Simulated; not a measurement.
## Electronic structure of BN in real space

```cif
data_structure
_symmetry_space_group_name_H-M 'P 1'
_symmetry_Int_Tables_number 1
_cell_length_a 2.5040
_cell_length_b 6.6612
_cell_length_c 2.5040
_cell_angle_alpha 90.000
_cell_angle_beta 120.000
_cell_angle_gamma 90.000
_cell_volume 36.17
loop_
_atom_site_label
_atom_site_type_symbol
_atom_site_fract_x
_atom_site_fract_y
_atom_site_fract_z
_atom_site_occupancy
B1 B 0.32080 0.25000 0.70090 1
B2 B 0.67920 0.75000 0.29910 1
N1 N 0.34585 0.75000 0.63248 1
N2 N 0.65415 0.25000 0.36752 1
```

Space group P2₁/m.

The calculation used an electronic-structure code, DFT r2SCAN, scalar-relativistic, plane waves, PAW.

The density is the valence pseudo-density of a PAW calculation; it isn't the true density close to the nuclei.

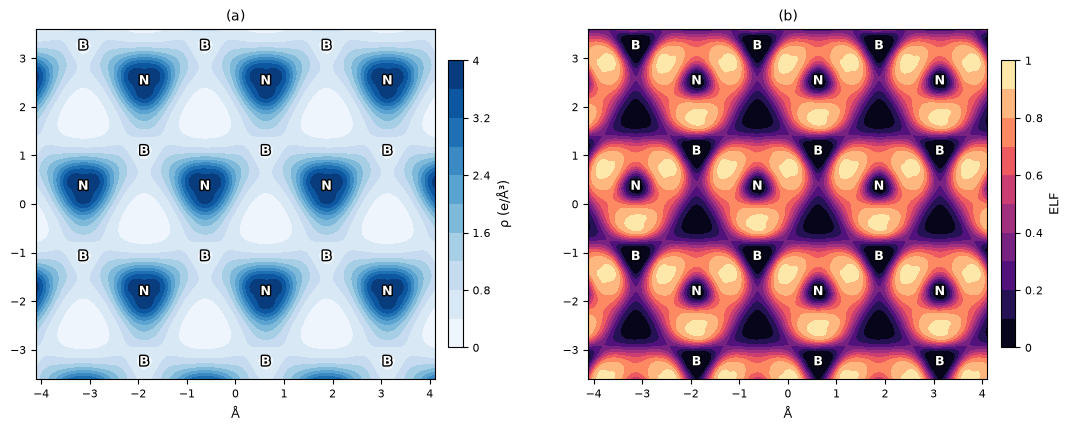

Figure 1. (a) valence pseudo-density; (b) ELF on the (010) plane of the conventional cell.

Interpret the plot.

Answer.
- Atoms in the plane: B and N.
- B–N (1.45 Å): ρ at the midpoint is about 1.8 e/Å³; the ELF peaks at about 0.95 between the atoms; a shared but strongly polarised pair.
- Between the atoms the lowest density in this plane is 0.13 e/Å³.

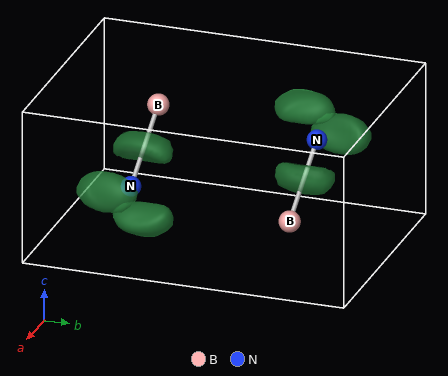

Figure 2. Isosurface of the electron localisation function at 0.85 (green), seen at an oblique angle. Only the valence region is drawn (cores and ρ < 0.01 e/Å³ removed). Sticks mark near contacts.

Identify the bonds, lone pairs and shells in this picture.

Answer. The surface consists of six regions between bonded B–N atoms (shared pairs), counted in one cell of 4 atoms. Any copies at cell faces, edges or corners count once.

Metal or insulator at this level of theory?

Answer. It is gapped, with a Kohn–Sham gap of 4.5 eV at the computed k-points (the band edges may lie off the mesh, which would make the gap smaller).

The r2SCAN single point behind this (4 atoms in its input) took 4.8 s of wall time on 2 threads of virtual AMD Turin (Zen 5), with a peak memory of 0.5 GiB. Launch command: `dft run input.yaml --threads 2 --pin off --max-ram 5120MiB --backend cpu --events-out ev --progress --plain --runs-dir out`. The host was shared, so the time is rough. The program was a development build.
